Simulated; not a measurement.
**Run report: BeSe, single-point calculation**

The run: single-point calculation of BeSe (F-43m, 2 atoms in the cell). Method and program: DFT, r2SCAN, plane waves, PAW, no spin polarisation.

The structure derives from an entry of the Crystallography Open Database. Some settings of this run were made unusual or wrong on purpose. The geometry comes from this level: r2SCAN.

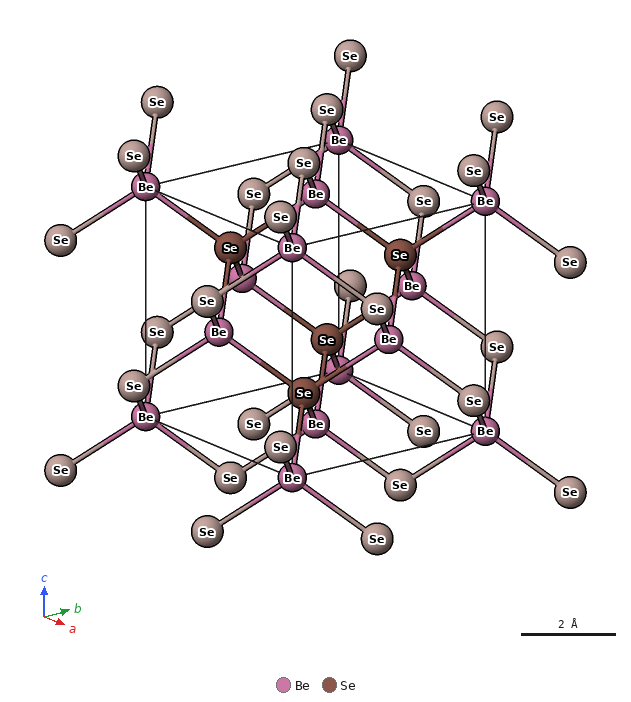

Figure 1. The structure as given in the input (ball-and-stick view of the cell 4 times as large as that of the calculation, set on its symmetry axes, seen at an oblique angle; neighbours outside the cell are drawn fainter). An atom can appear more than once, as a periodic image. Near neighbours in the periodic cell (some may lie outside the picture): Be has 4 Se at 2.24 Å; Se has 4 Be at 2.24 Å.

The input:
```yaml
crystal:
  lattice:
    - [0.0, 2.5810355899, 2.5810355899]
    - [2.5810355899, 0.0, 2.5810355899]
    - [2.5810355899, 2.5810355899, 0.0]
  atoms:
    - { symbol: Be, position: [0.0, 0.0, 0.0] }
    - { symbol: Se, position: [0.25, 0.25, 0.25] }
kpoints:
  mp_grid: { grid: [1, 1, 1] }
hamiltonian:
  xc: r2scan
scf:
  occupations: { method: fixed }
output:
  optics:
    e_range: [0, 20]
    de: 0.2
    sigma: 0.4
    scissors: 1.5
    scheme: gaussian
    bands: { spectra_wanted_up_to: 20 }
```

Hardware: 4 threads of Arm Neoverse V2, 24 GiB of memory available, shared host.

Launched with:
```bash
dft run input.yaml --threads 4 --pin off --max-ram 3686MiB --backend cpu --events-out ev --progress --plain --runs-dir out
```

Output:
```
Engine: dft, aarch64-unknown-linux-gnu
Pseudopotentials: kind: paw
Pseudopotential: Be, paw, valence charge 2, recommended cutoff 500 eV (meta_gga), Be.paw
Pseudopotential: Se, paw, valence charge 16, recommended cutoff 500 eV (meta_gga), Se.paw
Functional definition: r2SCAN
  parameter k0 = 0.174
  parameter k1 = 0.065
  parameter a1 = 4.9479
  exchange = r2scan_x(k0 = k0, k1 = k1, a1 = a1)
  correlation = r2scan_c
Crystal: 2 atoms, lattice volume = 34.388 Å³
Basis set: ecut = 500 eV, 893 PW (Γ), exchange–correlation on 108×108×108 points (64 copies of the dense FFT grid, shifted against one another)
Bands: 13, of which v1, the nominal top of the filled ones, is band 9 counted from 1 (8 counted from 0)
Symmetry: 24 space group operations
Space group: F-43m (ITA 216), of the structure as read, at distance tolerance 3.3e-5 Å
k-points: 1
Non-local potential: Be, projectors of the file, l = 0: 2, l = 1: 2, l = 2: 1
Non-local potential: Se, projectors of the file, l = 0: 2, l = 1: 2, l = 2: 3, l = 3: 1
PAW form: soft (Blöchl's): semilocal exchange-correlation on the pseudo side does not see the compensation charge
PAW frozen core: Be, regenerated for the run's functional (the file was generated under x = pbe(κ = 0.804, μ = 0.2195149727645171), c = pbe(β = 0.06672455060314922))
PAW frozen core: Se, regenerated for the run's functional (the file was generated under x = pbe(κ = 0.804, μ = 0.2195149727645171), c = pbe(β = 0.06672455060314922))
PAW one-centre angular grid: Be, 302 points (default); XC on 255 of its mesh's 2635 points in the sphere
PAW one-centre angular grid: Se, 590 points (default); XC on 160 Gauss nodes
Initial density: superposition of atomic densities (neutral atoms: chi_scale 0, normalization atom), corrected by the library's trained network
Initial wavefunctions: pseudopotential atomic-orbital guess
Functional: x = r2scan, c = r2scan; τ floored in thin density (d = 2e-4 eV/Å³)
SCF iter   1: F=—  HF=-5558.463618 eV  |F-HF|=—  |Δ(HF+E_count)|=         —  Δρ=8.16e-2  dr2=3.26e0  dr2_τ=2.36e-1  ethr=1.77e-3  ⟨swp⟩=4.0  Hψ=68  notcnv=0
preconditioner: auto → none  [insulator: Δε(μ)=4.936 eV  Ē_g=9.014 eV  n_scr=14 (ndim 8)  ℏωp=17.9 eV  f_vac=0.010  ε∞_Penn≈4.9]
SCF iter   2: F=—  HF=-5558.194261 eV  |F-HF|=—  |Δ(HF+E_count)|=   2.69e-1  Δρ=2.69e-2  dr2=1.67e-1  dr2_τ=3.36e-2  ethr=1.77e-3  ⟨swp⟩=3.0  Hψ=37  notcnv=0
SCF iter   3: F=—  HF=-5558.247743 eV  |F-HF|=—  |Δ(HF+E_count)|=   5.35e-2  Δρ=1.19e-2  dr2=3.61e-2  dr2_τ=1.55e-3  ethr=9.29e-4  ⟨swp⟩=3.0  Hψ=26  notcnv=0
SCF iter   4: F=—  HF=-5558.267220 eV  |F-HF|=—  |Δ(HF+E_count)|=   1.95e-2  Δρ=2.01e-3  dr2=6.15e-4  dr2_τ=4.88e-5  ethr=2.01e-4  ⟨swp⟩=2.0  Hψ=20  notcnv=0
SCF iter   5: F=—  HF=-5558.268044 eV  |F-HF|=—  |Δ(HF+E_count)|=   8.24e-4  Δρ=3.37e-4  dr2=2.09e-5  dr2_τ=1.25e-6  ethr=3.42e-6  ⟨swp⟩=2.0  Hψ=21  notcnv=0
SCF iter   6: F=—  HF=-5558.268063 eV  |F-HF|=—  |Δ(HF+E_count)|=   1.89e-5  Δρ=3.14e-5  dr2=2.95e-7  dr2_τ=1.42e-8  ethr=1.16e-7  ⟨swp⟩=2.0  Hψ=18  notcnv=0
SCF iter   7: F=—  HF=-5558.268063 eV  |F-HF|=—  |Δ(HF+E_count)|=   2.47e-7  Δρ=3.50e-6  dr2=2.13e-9  dr2_τ=2.63e-10  ethr=1.64e-9  ⟨swp⟩=3.0  Hψ=23  notcnv=0
SCF iter   8: F=—  HF=-5558.268063 eV  |F-HF|=—  |Δ(HF+E_count)|=   4.81e-9  Δρ=2.93e-7  dr2=1.64e-11  dr2_τ=2.20e-12  ethr=1.18e-11  ⟨swp⟩=2.0  Hψ=17  notcnv=0
SCF iter   9: F=-5558.268063 eV  HF=-5558.268063 eV  |F-HF|=9.09e-13  |Δ(HF+E_count)|=  3.18e-11  Δρ=1.69e-8  dr2=6.18e-14  dr2_τ=3.76e-15  ethr=1.00e-12  ⟨swp⟩=3.0  Hψ=46  notcnv=0
SCF 1 converged in 9 iterations: F = -5558.268063 eV  dr2 = 6.18e-14
  greatest PAW one-centre occupation: 1.000 electrons in one spin orbital (limit 2), on the Se atom at site 1 (counted from 0), in its partial waves of l = 2
NSCF: frozen V_eff on 1 k-points
Optics k sum: 0 of 1 k-points
Optics k sum: 1 of 1 k-points
Optics k sum: 0 of 1 k-points
Optics k sum: 1 of 1 k-points
Optics k sum: 0 of 1 k-points
Optics k sum: 1 of 1 k-points
NSCF: frozen V_eff on 1 k-points
Optics k sum: 0 of 1 k-points
Optics k sum: 1 of 1 k-points
Optics k sum: 0 of 1 k-points
Optics k sum: 1 of 1 k-points
Optics k sum: 0 of 1 k-points
Optics k sum: 1 of 1 k-points
WARN: output.optics: on 42 of the rows wanted, those up to 20.000 eV, the energy-loss function is not bounded in the bands left out, and is left empty along some axis. In full: what the bands over the 21 summed would add to eps1, eps2 and the energy-loss function is held between a lower and an upper bound (10 Lanczos steps). eps1, eps2 and their loss function (loss_summed_bands) are given on every row as the summed bands alone make them. Along an axis, on a row where the two bounds hold the loss function to about 1 % of the greater of itself and 0.5 % of |1/eps|, its cell (loss_completed) is given, with the completed eps1 and eps2 that it is formed of (a cell that is left empty reads nan in the table and null in the record). The two bounds hold it so along every axis on 59 of the 101 rows up to 20.000 eV; on the other 42, the lowest at 11.800 eV, those cells are left empty along some axis; the steps ended with no row wanted left that a further step could bound, as where the summed bands' own error is too great, or, of a sum inside the cells of its k-points, where these part, or are assumed to part, too far in what the bands left out add (a denser output.optics.nscf_kmesh narrows that). The run works to bound the rows up to 20.000 eV and no higher ones: a peak of the loss function over that energy may be left empty with no warning. To have the run work for it, set output.optics.bands.spectra_wanted_up_to to a higher energy. To bound the rows up to 20.000 eV, whichever of them the table shows (the first pass's bands fell short of that, or broke a premise of the two bounds), the run solved the spectra's band pass at 16 and 21 bands: the last count reaches them. perfect_screening_sum, loss_f_sum_n_eff and, beside carriers, perfect_screening_limit are those of loss_summed_bands: over the bounded function the two sums would run over rows that are not all bounded, and lack what the bands left out lay past the top of the energy grid. Bounded is said of the bands left out alone, which are those that the basis at basis.ecutwfc holds: it says nothing of that cutoff, of the k-point mesh, of what the sum inside its cells errs by (eps2_relative_error), of the factors of all_electron_strengths, nor of how far the SCF is converged. The bands left out are taken at the k-points, and what their mean over the points' cells stands off that by is in neither bound: what is assumed of it, which the test of a row counts in, is 0.46 % of |eps| at the most among the values given; a lone k-point or star has no spread of its own, and two or three are taken to part by no less than one; an output.optics.nscf_kmesh whose points fall into four stars or more gives its own (unshifted, two points a side of a simple cubic cell, which gave two of 64 atoms their empty rows back, and three of a face- or body-centred one)
SCF converged after 9 iterations
Free energy (F): -5558.268063 eV
Harris-Foulkes:  -5558.268063 eV  (|F-HF|=9.09e-13)
Internal energy: -5558.268063 eV  (E = F + TS)
E sigma→0 (E₀):  -5558.268063 eV
Fermi energy:    7.901193 eV
--- Per-component energies (eV) ---
  E_band       = -337.277864
  E_kinetic    = 168.241644
  E_local      = -2584.124261  (includes V_loc(G=0)·N_el)
  E_nonlocal   = -597.647239
  E_hartree    = 1297.032308
  E_xc         = -122.252426
  E_vxc        = -135.049676  (∫ρ·V_xc dr)
  E_paw        = -1983.519837  (= ΣΔE_a)
  E_vpaw       = 210.832208  (= ΣTr[D̂ρ^β])
  E_aug_tail   = -0.000212  (compensation charges beyond the density's cutoff)
  E_vtau       = 6.405056  (kinetic-family band-sum trace: ∫τ·v_τ [+ j·A + Jᵃ·Aᵃ] dr)
  E_ewald      = -1734.221242
  E_core_change = -1.776797  (= ΣΔE_core)
  E_smearing   = -0.000000  (= −TS)
  E_closure    = -0.000000  (closes the sum)
  Σ components = -5558.268063   (vs F -5558.268063, Δ=0.00e0)
--- Band table (eV) ---
  k-point 0: bands = ["-37.2419", "-37.2419", "-37.2419", "-37.2339", "-37.2339", "-6.1492", "7.9012", "7.9012", "7.9012", "12.7268", "12.8099", "12.8099", "12.8099"]
```

File optics_head.txt:
```
# E[eV]	eps2_xx	eps2_yy	eps2_zz	eps2_xy	eps2_xz	eps2_yz	eps1_xx	eps1_yy	eps1_zz	eps1_xy	eps1_xz	eps1_yz	loss_summed_bands_xx	loss_summed_bands_yy	loss_summed_bands_zz	eps1_completed_xx	eps1_completed_yy	eps1_completed_zz	eps2_completed_xx	eps2_completed_yy	eps2_completed_zz	loss_completed_xx	loss_co
# format = dft-optics/6
# eps_inf(xx yy zz) = 5.625358 5.625358 5.625358
# eps_inf_bands = all
# eps_inf_summed_bands(xx yy zz) = 5.594119 5.594119 5.594119
# eps_inf_completed(xx yy zz) = 5.625358 5.625358 5.625358
# k_sum = mesh_cells
# eps2_relative_error = 0.0678
# eps_inf_relative_error = 0.0102
# f_sum_n_eff(xx yy zz) = 8.451036 8.451036 8.451036 of n_electrons = 18.000000
# f_sum_n_eff_momentum_only(xx yy zz) = 7.723113 7.723113 7.723113
# loss_f_sum_n_eff(xx yy zz) = 9.973089 9.973089 9.973089
# perfect_screening_sum(xx yy zz) = 0.821241 0.821241 0.821241
# perfect_screening_sum_on_rows(xx yy zz) = 0.821241 0.821241 0.821241
# the maxima of the summed bands' own loss function (the loss_summed_bands columns) are measured between the rows too: peak_sampling_summed_bands says what part of their heights the rows count for, and missed_extrema_summed_bands lists those of which they count for under four fifths, the half width
# peak_sampling_summed_bands_xx(least_part_sampled least_sampled_at_ev n_extrema n_missed) = none
# peak_sampling_summed_bands_yy(least_part_sampled least_sampled_at_ev n_extrema n_missed) = none
# peak_sampling_summed_bands_zz(least_part_sampled least_sampled_at_ev n_extrema n_missed) = none
# peak_sampling_completed and missed_extrema_completed say the same of the loss function that is bounded in the bands left out (the loss_completed columns), of its maxima between two points that are bounded alone
# peak_sampling_completed_xx(least_part_sampled least_sampled_at_ev n_extrema n_missed) = none
# peak_sampling_completed_yy(least_part_sampled least_sampled_at_ev n_extrema n_missed) = none
# peak_sampling_completed_zz(least_part_sampled least_sampled_at_ev n_extrema n_missed) = none
# n_bands = 21
# n_bands_set_by = photon_energy
# the loss_summed_bands columns' heights are not shown to be converged in n_bands (drawn for output.optics.bands)
# valid_up_to_ev = 22.856907
# least_direct_gap_ev = 4.825575e0 at k(fractional) = 0.000000 0.000000 0.000000, k_point = 0, channel = 0, bands = 8 9 (counted from 0)
# evaluated_top_ev = 77.600000
# all_electron_strengths = true
# band_completion = completed
# the eps1, eps2 and loss_summed_bands columns, and eps_inf_summed_bands or eps1_interband_at_0, are the summed bands' own on every row. eps_inf is eps_inf_completed where that is given along all three axes. loss_summed_bands is the loss function of that eps1 and eps2 (beside carriers the total's).
# response = whole
# tolerance = 0.01
# method = lanczos_chains
# lanczos_steps = 10
# chains_run = together
# ended_by = wanted_rows_settled
# boundable_up_to_ev = 22.856907
# wanted_up_to_ev = 20.000000
# the run works to bound the rows up to wanted_up_to_ev and no higher ones, so that a peak of the completed columns over that energy may read nan with no warning: a higher spectra_wanted_up_to under output.optics.bands (a deck at auto types it in the place of auto) has the run work for it too
# change_inside_cells = 0.0046 (assumed)
# the bands left out are taken at the k-points, and what their mean over the points' cells stands off that by is in neither bound: this much, as a part of |eps| at the most among the values given, which the test of a row counts in (under method = linear_solves it holds an estimate of how far a sum a
# bound_at_0(xx yy zz) = bounded bounded bounded
# rows_by_bound_xx(bounded bounds_too_wide limited_by_band_error limited_by_mesh_spread above_boundable_range not_finite) = 59 0 0 42 0 0
# rows_by_bound_yy(bounded bounds_too_wide limited_by_band_error limited_by_mesh_spread above_boundable_range not_finite) = 59 0 0 42 0 0
# rows_by_bound_zz(bounded bounds_too_wide limited_by_band_error limited_by_mesh_spread above_boundable_range not_finite) = 59 0 0 42 0 0
# bounded_ranges_ev_xx = 0.000000-11.600000
# bounded_ranges_ev_yy = 0.000000-11.600000
# bounded_ranges_ev_zz = 0.000000-11.600000
```

Outcome:

- outcome: converged
- space group (tolerance 0.01 Å): F-43m (216)
- electrons treated: 18
- free energy: −5558.2681 eV
- Fermi energy: 7.901 eV
- gap on the k-point mesh: 4.83 eV
- wall time: 3.5 s (CPU time 10 s)
- peak memory: 0.41 GiB

What went wrong:

Some settings of this run were drawn to be unusual or wrong. It converged; results that depend on the unusual settings are not reference values. So coarse a mesh can miss the band edges, so the true gap of this method can be much smaller, or zero.
